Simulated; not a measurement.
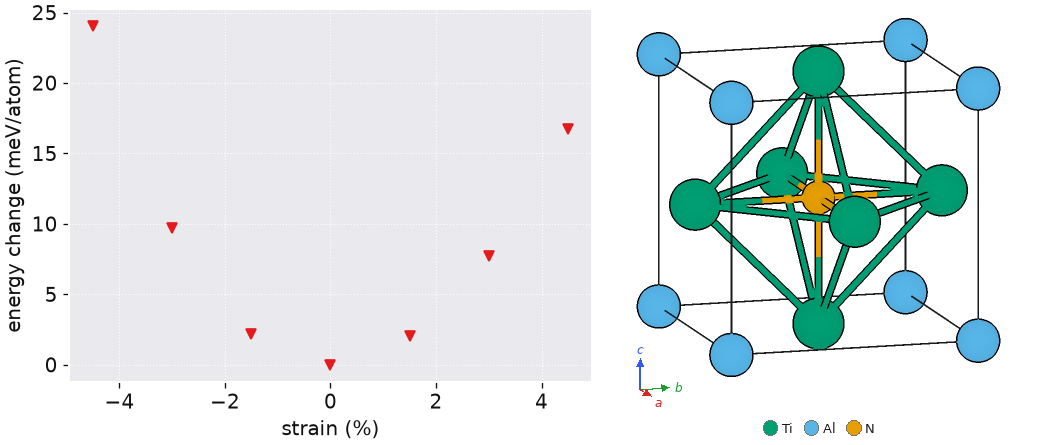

The plot gives the computed energy change against strain for Ti₃AlN, space group Pm-3m (No. 221). The cell is drawn beside the plot.

Structure:
```xyz
5
Lattice="4.0863 0.0000 0.0000 0.0000 4.0863 0.0000 0.0000 0.0000 4.0863" Properties=species:S:1:pos:R:3 pbc="T T T"
Ti    2.0431    0.0000    2.0431
Ti    2.0431    2.0431    0.0000
Ti    0.0000    2.0431    2.0431
Al    0.0000    0.0000    0.0000
N     2.0431    2.0431    2.0431
```

Calculation: energy, stress and cell of a relaxed crystal along a series of strains, atoms and what the cell freedom names relaxed within the symmetry; stress is positive in compression; plane waves with PAW datasets, Γ-centred k mesh; energies extrapolated to zero smearing. Level: PBEsol, no spin polarisation.

```tsv
setting	value
wave cutoff	420 eV
k mesh	10×10×10
occupations	Gaussian
smearing width	0.1 eV
strain kind	stretch along c with a and b held
cell freedom	cell held, only c stretched
```

From this curve and the settings, what does the calculation give for the stress zz, c/a and stress xx at the same points?

The stress zz falls from 14.22 GPa at strain −4.5 % to −8.52 GPa at 4.5 %, and changes sign near 0.0 %. The c/a rises from 0.955 at strain −4.5 % to 1.045 at 4.5 %. The stress xx falls from 6.68 GPa at strain −4.5 % to −5.86 GPa at 4.5 %, and changes sign near 0.0 %.

```json
{"strain (%)": "-4.5", "stress zz (GPa)": "14.22", "c/a": "0.955", "stress xx (GPa)": "6.68"}
{"strain (%)": "-3.0", "stress zz (GPa)": "8.33", "c/a": "0.970", "stress xx (GPa)": "4.49"}
{"strain (%)": "-1.5", "stress zz (GPa)": "3.63", "c/a": "0.985", "stress xx (GPa)": "2.24"}
{"strain (%)": "0.0", "stress zz (GPa)": "-0.05", "c/a": "1.000", "stress xx (GPa)": "-0.05"}
{"strain (%)": "1.5", "stress zz (GPa)": "-3.04", "c/a": "1.015", "stress xx (GPa)": "-2.26"}
{"strain (%)": "3.0", "stress zz (GPa)": "-5.78", "c/a": "1.030", "stress xx (GPa)": "-4.23"}
{"strain (%)": "4.5", "stress zz (GPa)": "-8.52", "c/a": "1.045", "stress xx (GPa)": "-5.86"}
```

Time and hardware: 7 timed runs behind this (PBEsol single point; inputs of 5 atoms) needed 6.5 to 19 s of wall time each (median 14 s), on one thread of Arm Neoverse V1. Launch command: `dft run input.yaml --threads 1 --pin off --max-ram 2560MiB --backend cpu --events-out ev --progress --plain --runs-dir out`. The hosts were shared, and the program was a development build.
